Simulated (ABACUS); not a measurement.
**MoSi2: single-point calculation at one volume of an equation of state (part 2 of 2)**

MoSi2 (I4/mmm, 3 atoms in the cell); Kohn-Sham DFT of a periodic cell, PBEsol, PseudoDojo NC SR 0.4.1 PBEsol standard, no spin polarisation (ABACUS 3.10.1); cutoff 1102.06 eV, 12×12×12 k-mesh, fermi-dirac of 0.05 eV. The structure derives from an entry of the Crystallography Open Database. It belongs to a series of runs on one base structure; here: volume scaled by 1.04.

**The program's output, continued**
```
----------------------------------------------------------
 E_KohnSham     -157.6046083477      -2144.3207045873
 E_Harris       -158.4284166388      -2155.5291914061
 E_Fermi        1.1330845100         15.4164056513
----------------------------------------------------------

 PW ALGORITHM --------------- ION=   1  ELEC=   4--------------------------------

 Density error is 1.97004824114e-05
                          Error Threshold = 4.12546058174e-05
----------------------------------------------------------
     Energy           Rydberg                 eV
----------------------------------------------------------
 E_KohnSham     -157.6064787494      -2144.3461527071
 E_Harris       -157.5908000609      -2144.1328332064
 E_Fermi        1.1224093868         15.2711631490
----------------------------------------------------------

 PW ALGORITHM --------------- ION=   1  ELEC=   5--------------------------------

 Density error is 8.56067463605e-06
                          Error Threshold = 8.95476473247e-08
----------------------------------------------------------
     Energy           Rydberg                 eV
----------------------------------------------------------
 E_KohnSham     -157.6065168969      -2144.3466717314
 E_Harris       -157.5808044578      -2143.9968360492
 E_Fermi        1.1227173101         15.2753526608
----------------------------------------------------------

 PW ALGORITHM --------------- ION=   1  ELEC=   6--------------------------------

 Density error is 2.42826368165e-07
                          Error Threshold = 3.89121574366e-08
----------------------------------------------------------
     Energy           Rydberg                 eV
----------------------------------------------------------
 E_KohnSham     -157.6065184515      -2144.3466928829
 E_Harris       -157.6105062806      -2144.4009500814
 E_Fermi        1.1230677936         15.2801212329
----------------------------------------------------------

 PW ALGORITHM --------------- ION=   1  ELEC=   7--------------------------------

 Density error is 2.03869627282e-08
                          Error Threshold = 1.10375621893e-09
----------------------------------------------------------
     Energy           Rydberg                 eV
----------------------------------------------------------
 E_KohnSham     -157.6065184802      -2144.3466932727
 E_Harris       -157.6078330575      -2144.3645790142
 E_Fermi        1.1230393667         15.2797344651
----------------------------------------------------------

 PW ALGORITHM --------------- ION=   1  ELEC=   8--------------------------------

 Density error is 1.12940238326e-10
                          Error Threshold = 9.26680124009e-11
----------------------------------------------------------
     Energy           Rydberg                 eV
----------------------------------------------------------
 E_KohnSham     -157.6065184850      -2144.3466933377
 E_KS(sigma->0) -157.6064300385      -2144.3454899622
 E_Harris       -157.6064341268      -2144.3455455865
 E_band         -4.4300115129        -60.2733987810
 E_one_elec     -37.3588244306       -508.2928828384
 E_Hartree      30.5423636117        415.5501755068
 E_xc           -26.9193817716       -366.2569787311
 E_Ewald        -123.8704990015      -1685.3446005240
 E_entropy(-TS) -0.0001768929        -0.0024067510
 E_descf        0.0000000000         0.0000000000
 E_exx          0.0000000000         0.0000000000
 E_Fermi        1.1230262607         15.2795561489
----------------------------------------------------------

 charge density convergence is achieved
 final etot is -2144.3466933 eV
 EFERMI = 15.279556149 eV

 STATE ENERGY(eV) AND OCCUPATIONS    NSPIN == 1
 1/41 kpoint (Cartesian) = 0.0000 0.0000 0.0000 (3517 pws)
       1       -45.4355     0.00115741
       2       -19.5985     0.00115741
       3       -19.5153     0.00115741
       4       -19.5153     0.00115741
       5        2.11981     0.00115741
       6        9.16283     0.00115741
       7        11.7605     0.00115741
       8        12.3966     0.00115741
       9        12.7238     0.00115741
      10        12.7238     0.00115741
      11        15.6725    4.47163e-07
      12        18.1137    2.79379e-28
      13        18.8037    2.84053e-34
      14        18.8037    2.84053e-34
      15        19.1333    3.89467e-37

 2/41 kpoint (Cartesian) = 0.025703 0.0000 -0.010463 (3498 pws)
       1       -45.4345     0.00925926
       2       -19.5974     0.00925926
       3       -19.5304     0.00925926
       4       -19.5139     0.00925926
       5        2.24131     0.00925926
       6        9.15693     0.00925926
       7        11.4213     0.00925926
       8        12.4011     0.00925926
       9        12.8058     0.00925926
      10        12.8769     0.00925926
      11        15.3268     0.00259293
      12        17.6500    2.38286e-23
      13        18.1928    4.59920e-28
      14        18.7631    5.11975e-33
      15        19.1161    4.39008e-36

 3/41 kpoint (Cartesian) = 0.051407 0.0000 -0.020926 (3495 pws)
       1       -45.4317     0.00925926
       2       -19.5944     0.00925926
       3       -19.5713     0.00925926
       4       -19.5102     0.00925926
       5        2.59987     0.00925926
       6        9.07404     0.00925926
       7        10.8131     0.00925926
       8        12.3288     0.00925926
       9        13.0378     0.00925926
      10        13.0679     0.00925926
      11        14.6598     0.00925922
      12        17.0273    6.10207e-18
      13        17.4928    5.52640e-22
      14        19.2433    3.45396e-37
      15        19.3502    4.06961e-38

 4/41 kpoint (Cartesian) = 0.077110 0.0000 -0.031390 (3474 pws)
       1       -45.4278     0.00925926
       2       -19.6270     0.00925926
       3       -19.5899     0.00925926
       4       -19.5050     0.00925926
       5        3.17823     0.00925926
       6        8.69380     0.00925926
       7        10.4091     0.00925926
       8        12.0205     0.00925926
       9        13.1244     0.00925926
      10        13.3237     0.00925926
      11        14.1080     0.00925926
      12        16.7203    2.83504e-15
      13        17.3115    2.07826e-20
      14        19.2081    6.98306e-37
      15        19.4361    7.30588e-39

 5/41 kpoint (Cartesian) = 0.10281 0.0000 -0.041853 (3485 pws)
       1       -45.4240     0.00925926
       2       -19.6820     0.00925926
       3       -19.5856     0.00925926
       4       -19.4998     0.00925926
       5        3.94841     0.00925926
       6        7.92096     0.00925926
       7        10.3558     0.00925926
       8        11.5165     0.00925926
       9        13.0249     0.00925926
      10        13.2367     0.00925926
      11        14.1766     0.00925926
      12        16.8361    2.79613e-16
      13        17.7236    5.47131e-24
      14        18.8703    5.99961e-34
      15        19.4735    3.45784e-39

 6/41 kpoint (Cartesian) = 0.12852 0.0000 -0.052316 (3474 pws)
       1       -45.4212     0.00925926
       2       -19.7219     0.00925926
       3       -19.5824     0.00925926
       4       -19.4960     0.00925926
       5        4.87105     0.00925926
       6        6.94067     0.00925926
       7        10.4446     0.00925926
       8        11.0831     0.00925926
       9        12.8567     0.00925926
      10        12.9783     0.00925926
      11        14.5920     0.00925925
      12        17.1887    2.41847e-19
      13        18.4489    2.74217e-30
      14        18.4711    1.75965e-30
      15        19.4877    2.60095e-39

[... levels at 35 further k points ...]

------------------------------------------------------------------------------------------
 TOTAL-FORCE (eV/Angstrom)
------------------------------------------------------------------------------------------
                       Mo1         0.0000000000         0.0000000000         0.0000000000
                       Si1         0.0000000000         0.0000000000        -0.3789874646
                       Si2         0.0000000000         0.0000000000         0.3789874646
------------------------------------------------------------------------------------------

----------------------------------------------------------------
 TOTAL-STRESS (KBAR)
----------------------------------------------------------------
       -95.0843451824         0.0000000000         0.0000000000
         0.0000000000       -95.0843451824        -0.0000000000
         0.0000000000         0.0000000000      -117.3077684130
----------------------------------------------------------------
 TOTAL-PRESSURE: -102.492153 KBAR

 --------------------------------------------
 !FINAL_ETOT_IS -2144.3466933377135319 eV
 --------------------------------------------
```

**Standard output**
```
ABACUS v3.10.1

               Atomic-orbital Based Ab-initio Computation at UStc

%%%%%%%%%%%%%%%%%%%%%%%%%%%%%%%%%%%%%%%%%%%%%%%%%%%%%%%%%%%%%%%%%%%%%%%%%%%%%%%%%%%%%%%%%%%%%%%%%%%%%%%%%
 Warning: the number of valence electrons in pseudopotential > 6 for Mo: [Kr] 4d5 5s1
 Pseudopotentials with additional electrons can yield (more) accurate outcomes, but may be less efficient.
 If you're confident that your chosen pseudopotential is appropriate, you can safely ignore this warning.
%%%%%%%%%%%%%%%%%%%%%%%%%%%%%%%%%%%%%%%%%%%%%%%%%%%%%%%%%%%%%%%%%%%%%%%%%%%%%%%%%%%%%%%%%%%%%%%%%%%%%%%%%

 UNIFORM GRID DIM        : 50 * 50 * 50
 UNIFORM GRID DIM(BIG)   : 50 * 50 * 50
 ---------------------------------------------------------
 Self-consistent calculations for electrons
 ---------------------------------------------------------
 SPIN    KPOINTS         PROCESSORS  THREADS
 1       163             4           4
 ---------------------------------------------------------
 Use plane wave basis
 ---------------------------------------------------------
 ELEMENT NATOM       XC
 Mo      1
 Si      2
 ---------------------------------------------------------
 Initial plane wave basis and FFT box
 ---------------------------------------------------------
 -------------------------------------------
 SELF-CONSISTENT :
 -------------------------------------------
 START CHARGE      : atomic
 ITER       ETOT/eV          EDIFF/eV         DRHO
 DA1     -2.14232808e+03   0.00000000e+00   3.2740e-01
 DA2     -2.14254278e+03  -2.14703979e-01   7.4146e-01
 DA3     -2.14432070e+03  -1.77792092e+00   9.0760e-03
 DA4     -2.14434615e+03  -2.54481198e-02   1.9700e-05
 DA5     -2.14434667e+03  -5.19024282e-04   8.5607e-06
 DA6     -2.14434669e+03  -2.11514978e-05   2.4283e-07
 DA7     -2.14434669e+03  -3.89781105e-07   2.0387e-08
 DA8     -2.14434669e+03  -6.50598696e-08   1.1294e-10
----------------------------------------------------------------
 TOTAL-STRESS (KBAR)
----------------------------------------------------------------
       -95.0843451824         0.0000000000         0.0000000000
         0.0000000000       -95.0843451824        -0.0000000000
         0.0000000000         0.0000000000      -117.3077684130
----------------------------------------------------------------
 TOTAL-PRESSURE: -102.492153 KBAR
```

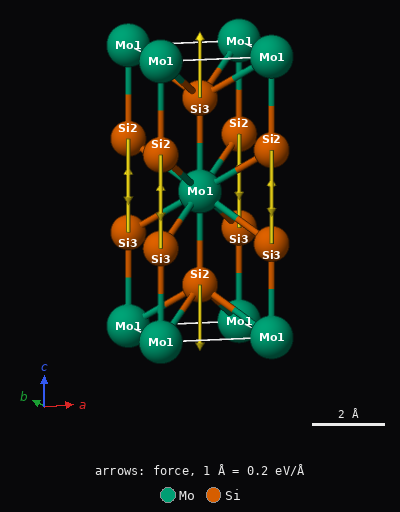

Figure 1. Forces on the atoms as yellow arrows (ball-and-stick view of the cell 2 times as large as that of the calculation, set on its symmetry axes, seen slightly off an axis; atoms are numbered from 1 in the order of the input). The largest act on Si2, Si3 (0.38 eV/Å). The geometry is not a stationary point of this energy.

This output came from the following input.

**Input file**
```
INPUT_PARAMETERS
suffix              Si2Mo
calculation         scf
basis_type          pw
pseudo_dir          ./
symmetry            1
dft_functional      pbesol
ecutwfc             81
pseudo_rcut         7
nspin               1
nbands              15
ks_solver           dav
smearing_method     fd
smearing_sigma      0.00367493
scf_thr             1e-08
scf_nmax            100
mixing_type         broyden
mixing_beta         0.7
cal_force           1
cal_stress          1
kpar                4
```

**File STRU**
```
ATOMIC_SPECIES
Mo 95.9500 Mo.upf
Si 28.0850 Si.upf

LATTICE_CONSTANT
1.8897261246

LATTICE_VECTORS
-1.6210550461 1.6210550461 3.9822230367
1.6210550461 -1.6210550461 3.9822230367
1.6210550461 1.6210550461 -3.9822230367

ATOMIC_POSITIONS
Direct

Mo
0.0
1
0.0000000000 0.0000000000 0.0000000000 1 1 1

Si
0.0
2
0.6670000000 0.6670000000 0.0000000000 1 1 1
0.3330000000 0.3330000000 0.0000000000 1 1 1
```

**File KPT**
```
K_POINTS
0
Gamma
12 12 12 0 0 0
```

Launched with:
```bash
OMP_NUM_THREADS=1 mpirun -np 4 abacus > log
```

**Results in brief**

```csv
quantity,value
outcome,converged
space group (tolerance 0.01 Å),I4/mmm (139)
electrons treated,22
free energy,−2144.3467 eV
Fermi energy,15.280 eV
gap on the k-point mesh,none (metallic)
pressure,−10.25 GPa
largest force (length of the vector),0.379 eV/Å
hardware,"4 threads of AMD EPYC (Zen 3), 32 GiB of memory available, shared host"
```

**Remarks**

The cell is under a tension of 10.2 GPa at this level, so it is not at its volume of zero pressure.
